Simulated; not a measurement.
## Single-point calculation, with input and output: CuO (part 2 of 2)

CuO (Cccm, 16 atoms in the cell); DFT PBE+U, scalar-relativistic, plane waves, PAW, Ueff = 4 eV on Cu d, spin-polarised; cutoff 420 eV, 4×6×4 k-mesh, Gaussian smearing of 0.05 eV, collinear spins. The structure derives from an entry of the Crystallography Open Database.

Log, continued
```
  k-point 2 ↑: bands = ["-102.6458", "-102.6457", "-102.6453", "-102.6452", "-101.9188", "-101.9186", "-101.9182", "-101.9180", "-60.2941", "-60.2926", "-60.2896", "-60.2887", "-60.2727", "-60.2720", "-60.2716", "-60.2713", "-59.4512", "-59.4506", "-59.4469", "-59.4468", "-59.3679", "-59.3667", "-59.3621", "-59.3621", "-59.3536", "-59.3514", "-59.3514", "-59.3510", "-59.1858", "-59.1853", "-59.1814", "-59.1813", "-8.8508", "-8.6789", "-8.1445", "-8.0906", "-7.8738", "-7.8369", "-7.8257", "-7.5168", "2.6932", "2.8848", "3.4027", "3.4802", "3.6528", "3.6701", "3.8957", "3.9081", "3.9180", "3.9501", "4.4471", "4.8107", "4.8181", "4.8970", "4.9636", "4.9743", "5.0446", "5.0739", "5.1536", "5.2334", "5.3416", "5.4904", "5.5098", "5.5246", "5.5249", "5.6869", "5.7534", "5.7822", "5.8065", "5.8399", "5.9256", "5.9559", "5.9598", "6.0313", "6.0447", "6.1849", "6.3583", "6.4248", "6.6048", "6.7512", "6.8133", "6.9008", "6.9726", "6.9727", "7.1341", "7.2371", "7.2398", "7.2463", "7.3400", "7.5637", "7.6235", "7.7841", "7.8797", "7.9023", "7.9402", "7.9591", "8.1075", "9.1094", "9.3889", "9.6791", "10.3381", "11.0023", "11.0073", "11.3599", "13.2552", "13.3669", "14.0511", "14.1426", "15.5984", "15.7247", "15.7907", "15.8321", "19.4141", "19.4246", "20.2302", "20.3184", "21.1109", "21.1874", "21.1959", "21.1990", "22.0196", "22.0635", "22.7805", "22.7916", "23.1885"]
  k-point 39 ↓: bands = ["-102.6459", "-102.6459", "-102.6456", "-102.6456", "-101.9187", "-101.9187", "-101.9187", "-101.9187", "-60.2937", "-60.2937", "-60.2889", "-60.2889", "-60.2721", "-60.2721", "-60.2717", "-60.2717", "-59.4513", "-59.4513", "-59.4465", "-59.4465", "-59.3677", "-59.3677", "-59.3618", "-59.3618", "-59.3520", "-59.3520", "-59.3517", "-59.3517", "-59.1860", "-59.1860", "-59.1810", "-59.1810", "-8.5157", "-8.5157", "-8.1691", "-8.1691", "-8.0779", "-8.0779", "-7.6076", "-7.6076", "3.1725", "3.1725", "3.3605", "3.3605", "3.3743", "3.3743", "3.5618", "3.5618", "4.2864", "4.2864", "4.6034", "4.6034", "4.6079", "4.6079", "4.9124", "4.9124", "4.9313", "4.9313", "5.0300", "5.0300", "5.2979", "5.2979", "5.4622", "5.4622", "5.5642", "5.5642", "5.7836", "5.7836", "5.8638", "5.8638", "5.9223", "5.9223", "6.1092", "6.1092", "6.1217", "6.1217", "6.3581", "6.3581", "6.4058", "6.4058", "6.5317", "6.5317", "7.1374", "7.1374", "7.2215", "7.2215", "7.4161", "7.4161", "7.4955", "7.4955", "7.6871", "7.6871", "7.7193", "7.7193", "8.3717", "8.3717", "9.0927", "9.0927", "9.1243", "9.1243", "10.9093", "10.9093", "11.1025", "11.1025", "14.0827", "14.0827", "15.2311", "15.2311", "15.2321", "15.2321", "16.2505", "16.2505", "16.7689", "16.7689", "21.3305", "21.3305", "21.7023", "21.7023", "21.7036", "21.7036", "22.4197", "22.4197", "22.5048", "22.5048", "22.5458"]
Occupation matrices written to [file]
--- Löwdin populations: 16 sites ---
  site symbol       q [e]    m [muB]
     0     Cu     17.9797     0.4823
     1     Cu     17.9797    -0.4823
     2      O      6.9100     0.1945
     3      O      6.9100    -0.1945
     4     Cu     17.9797     0.4823
     5     Cu     17.9797     0.4823
     6      O      6.9100     0.1945
     7      O      6.9100     0.1945
     8     Cu     17.9797    -0.4823
     9     Cu     17.9797     0.4823
    10      O      6.9100    -0.1945
    11      O      6.9100     0.1945
    12     Cu     17.9797    -0.4823
    13     Cu     17.9797    -0.4823
    14      O      6.9100    -0.1945
    15      O      6.9100    -0.1945
  spilling = 0.004410 (of n_electrons = 200.000000)
--- Occupation matrices: 8 shells (run DFT+U table (all-electron-ortho-atomic); ε = 1.66e-2) ---
  Cu0 d_3D: site group Ci (-1)
  Cu0 d_3D up     Tr n = 4.9454  λ = 0.976 0.980 0.995 0.996 0.997  [5× z2 0.20 Ag(1.00)]
  Cu0 d_3D dn     Tr n = 4.4466  λ = 0.486 0.972 0.995 0.996 0.998  [yz 0.49 Ag(1.00) | xy 0.86 Ag(1.00) | 3× x2-y2 0.33 Ag(1.00)]
  Cu1 d_3D: site group Ci (-1)
  Cu1 d_3D up     Tr n = 4.4466  λ = 0.486 0.972 0.995 0.996 0.998  [yz 0.49 Ag(1.00) | xy 0.86 Ag(1.00) | 3× x2-y2 0.33 Ag(1.00)]
  Cu1 d_3D dn     Tr n = 4.9454  λ = 0.976 0.980 0.995 0.996 0.997  [5× z2 0.20 Ag(1.00)]
  Cu4 d_3D: site group Ci (-1)
  Cu4 d_3D up     Tr n = 4.9454  λ = 0.976 0.980 0.995 0.996 0.997  [5× z2 0.20 Ag(1.00)]
  Cu4 d_3D dn     Tr n = 4.4466  λ = 0.486 0.972 0.995 0.996 0.998  [yz 0.49 Ag(1.00) | xy 0.86 Ag(1.00) | 3× x2-y2 0.33 Ag(1.00)]
  Cu5 d_3D: site group Ci (-1)
  Cu5 d_3D up     Tr n = 4.9454  λ = 0.976 0.980 0.995 0.996 0.997  [5× z2 0.20 Ag(1.00)]
  Cu5 d_3D dn     Tr n = 4.4466  λ = 0.486 0.972 0.995 0.996 0.998  [yz 0.49 Ag(1.00) | xy 0.86 Ag(1.00) | 3× x2-y2 0.33 Ag(1.00)]
  Cu8 d_3D: site group Ci (-1)
  Cu8 d_3D up     Tr n = 4.4466  λ = 0.486 0.972 0.995 0.996 0.998  [yz 0.49 Ag(1.00) | xy 0.86 Ag(1.00) | 3× x2-y2 0.33 Ag(1.00)]
  Cu8 d_3D dn     Tr n = 4.9454  λ = 0.976 0.980 0.995 0.996 0.997  [5× z2 0.20 Ag(1.00)]
  Cu9 d_3D: site group Ci (-1)
  Cu9 d_3D up     Tr n = 4.9454  λ = 0.976 0.980 0.995 0.996 0.997  [5× z2 0.20 Ag(1.00)]
  Cu9 d_3D dn     Tr n = 4.4466  λ = 0.486 0.972 0.995 0.996 0.998  [yz 0.49 Ag(1.00) | xy 0.86 Ag(1.00) | 3× x2-y2 0.33 Ag(1.00)]
  Cu12 d_3D: site group Ci (-1)
  Cu12 d_3D up     Tr n = 4.4466  λ = 0.486 0.972 0.995 0.996 0.998  [yz 0.49 Ag(1.00) | xy 0.86 Ag(1.00) | 3× x2-y2 0.33 Ag(1.00)]
  Cu12 d_3D dn     Tr n = 4.9454  λ = 0.976 0.980 0.995 0.996 0.997  [5× z2 0.20 Ag(1.00)]
  Cu13 d_3D: site group Ci (-1)
  Cu13 d_3D up     Tr n = 4.4466  λ = 0.486 0.972 0.995 0.996 0.998  [yz 0.49 Ag(1.00) | xy 0.86 Ag(1.00) | 3× x2-y2 0.33 Ag(1.00)]
  Cu13 d_3D dn     Tr n = 4.9454  λ = 0.976 0.980 0.995 0.996 0.997  [5× z2 0.20 Ag(1.00)]
  Tr n, λ and their labels are of the run-group-symmetrised matrices; stabiliser: 8 of 32 elements of G0×{1,Θ} (closed), max defect 1.6e-6 at τ = 3.5e-3
```

File populations.tsv
```
# site	symbol	l	j	q_up	q_dn
# orbitals = lowdin
# n_electrons = 200.000000
# spilling = 0.004410
# projection_atom_Cu: [Ne] 3s2 3p6 3d10 4s1
# projection_atom_O: [He] 2s2 2p4
0	Cu	0_3S	-	0.998828	0.998830
0	Cu	0_4S	-	0.285646	0.296702
0	Cu	1_3P	-	2.999289	2.999351
0	Cu	2_3D	-	4.947233	4.453840
1	Cu	0_3S	-	0.998830	0.998828
1	Cu	0_4S	-	0.296702	0.285646
1	Cu	1_3P	-	2.999351	2.999289
1	Cu	2_3D	-	4.453839	4.947233
2	O	0_2S	-	0.929121	0.915902
2	O	1_2P	-	2.623123	2.441877
3	O	0_2S	-	0.915902	0.929121
3	O	1_2P	-	2.441877	2.623123
4	Cu	0_3S	-	0.998828	0.998830
4	Cu	0_4S	-	0.285646	0.296702
4	Cu	1_3P	-	2.999289	2.999351
4	Cu	2_3D	-	4.947233	4.453841
5	Cu	0_3S	-	0.998828	0.998830
5	Cu	0_4S	-	0.285646	0.296702
5	Cu	1_3P	-	2.999289	2.999351
5	Cu	2_3D	-	4.947233	4.453840
6	O	0_2S	-	0.929121	0.915902
6	O	1_2P	-	2.623123	2.441877
7	O	0_2S	-	0.929121	0.915902
7	O	1_2P	-	2.623123	2.441877
8	Cu	0_3S	-	0.998830	0.998828
8	Cu	0_4S	-	0.296702	0.285646
8	Cu	1_3P	-	2.999351	2.999289
8	Cu	2_3D	-	4.453841	4.947233
9	Cu	0_3S	-	0.998828	0.998830
9	Cu	0_4S	-	0.285646	0.296702
9	Cu	1_3P	-	2.999289	2.999351
9	Cu	2_3D	-	4.947233	4.453841
10	O	0_2S	-	0.915902	0.929121
10	O	1_2P	-	2.441877	2.623123
11	O	0_2S	-	0.929121	0.915902
11	O	1_2P	-	2.623123	2.441877
12	Cu	0_3S	-	0.998830	0.998828
12	Cu	0_4S	-	0.296702	0.285646
12	Cu	1_3P	-	2.999351	2.999289
12	Cu	2_3D	-	4.453839	4.947233
13	Cu	0_3S	-	0.998830	0.998828
13	Cu	0_4S	-	0.296702	0.285646
13	Cu	1_3P	-	2.999351	2.999289
13	Cu	2_3D	-	4.453841	4.947233
14	O	0_2S	-	0.915902	0.929121
14	O	1_2P	-	2.441877	2.623123
15	O	0_2S	-	0.915902	0.929121
15	O	1_2P	-	2.441877	2.623123
```

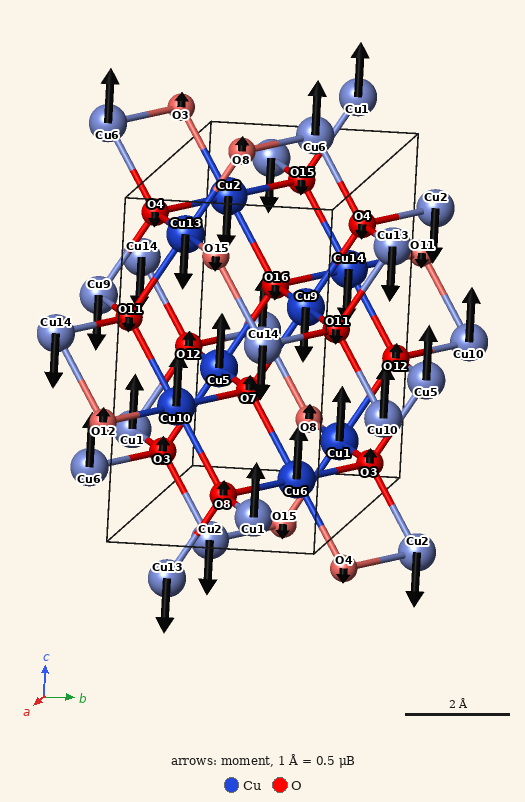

*Magnetic moments of the sites as black arrows (ball-and-stick view of the cell of the calculation, seen slightly off an axis; neighbours outside the cell are drawn fainter; atoms are numbered from 1 in the order of the input); small moments hardly show. The run is collinear, so the axis drawn is arbitrary.*

Site moments: Cu2, Cu13 (−0.54 μB); Cu1, Cu5, Cu6, Cu10 (0.54 μB); Cu9, Cu14 (−0.54 μB); O3, O7, O8, O12 (0.15 μB); O4, O11, O15, O16 (−0.15 μB). They are counted near the atoms and needn't add up to the moment of the cell.

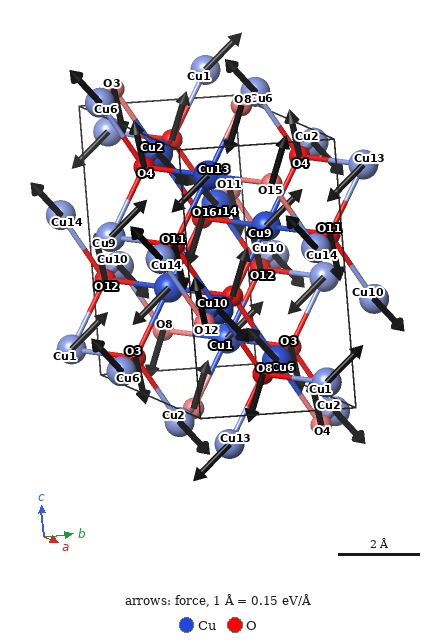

*Forces on the atoms as black arrows (ball-and-stick view of the cell of the calculation, seen slightly off an axis; neighbours outside the cell are drawn fainter; atoms are numbered from 1 in the order of the input).*

The largest act on all 8 Cu atoms (0.19 eV/Å); all 8 O atoms (0.19 eV/Å). The geometry is not a stationary point of this energy.

The run was set up as follows.

Input
```yaml
crystal:
  lattice:
    - [3.7619277448, 0.0, 5.5321650474]
    - [0.0, -4.1521210669, 0.0]
    - [4.5869090652, 0.0, -4.8710264531]
  atoms:
    - { symbol: Cu, position: [0.125, -0.25, 0.125], spin: 1.0 }
    - { symbol: Cu, position: [0.375, 0.25, -0.125], spin: 1.0 }
    - { symbol: O, position: [0.375, 3.5267e-05, 0.125] }
    - { symbol: O, position: [0.625, -3.5267e-05, -0.125] }
    - { symbol: Cu, position: [0.375, 0.25, 0.375], spin: 1.0 }
    - { symbol: Cu, position: [0.625, 0.75, 0.125], spin: 1.0 }
    - { symbol: O, position: [0.625, 0.500035267, 0.375] }
    - { symbol: O, position: [0.875, 0.499964733, 0.125] }
    - { symbol: Cu, position: [0.625, -0.25, 0.625], spin: 1.0 }
    - { symbol: Cu, position: [0.875, 0.25, 0.375], spin: 1.0 }
    - { symbol: O, position: [0.875, 3.5267e-05, 0.625] }
    - { symbol: O, position: [1.125, -3.5267e-05, 0.375] }
    - { symbol: Cu, position: [0.875, 0.25, 0.875], spin: 1.0 }
    - { symbol: Cu, position: [1.125, 0.75, 0.625], spin: 1.0 }
    - { symbol: O, position: [1.125, 0.500035267, 0.875] }
    - { symbol: O, position: [1.375, 0.499964733, 0.625] }
basis:
  ecutwfc: 420
  ecutrho_ratio: 4
kpoints:
  mp_grid: { grid: [4, 6, 4] }
hamiltonian:
  xc: pbe
  hubbard: { sites: [{ species: Cu, l: d, u_eff: 4.0 }] }
scf:
  occupations: { method: gaussian, width: 0.05 }
  lower_state_search: "off"
output:
  forces: true
  stress: true
  eigenvalues: true
  populations: true
  hubbard: { sites: [{ species: Cu, l: d }] }
magnetization:
  spin_polarized: true
checkpoint:
  read: start.run
  write: ck
  compress: false
  write_wavefunctions: false
  write_every: 100000
```

Run as:
```bash
dft run input.yaml --threads 8 --pin off --max-ram 22528MiB --backend cpu --events-out ev --progress --plain --runs-dir out
```

Summary

```json
{"quantity": "outcome", "value": "converged"}
{"quantity": "space group (tolerance 0.01 Å)", "value": "Cccm (66)"}
{"quantity": "electrons treated", "value": "200"}
{"quantity": "free energy", "value": "−57524.0469 eV"}
{"quantity": "Fermi energy", "value": "9.964 eV"}
{"quantity": "gap on the k-point mesh", "value": "0.32 eV"}
{"quantity": "net moment of the cell", "value": "0.00 μB"}
{"quantity": "integrated absolute moment", "value": "6.16 μB"}
{"quantity": "pressure", "value": "−0.39 GPa"}
{"quantity": "largest force (length of the vector)", "value": "0.195 eV/Å"}
{"quantity": "hardware", "value": "8 threads of Arm Neoverse V2, 24 GiB of memory available, shared host"}
{"quantity": "wall time", "value": "28 s (CPU time 3.6 min)"}
{"quantity": "peak memory", "value": "2.1 GiB"}
```

Remarks

Warnings of the run: starting moments were lost or changed; no lower state was ruled out.
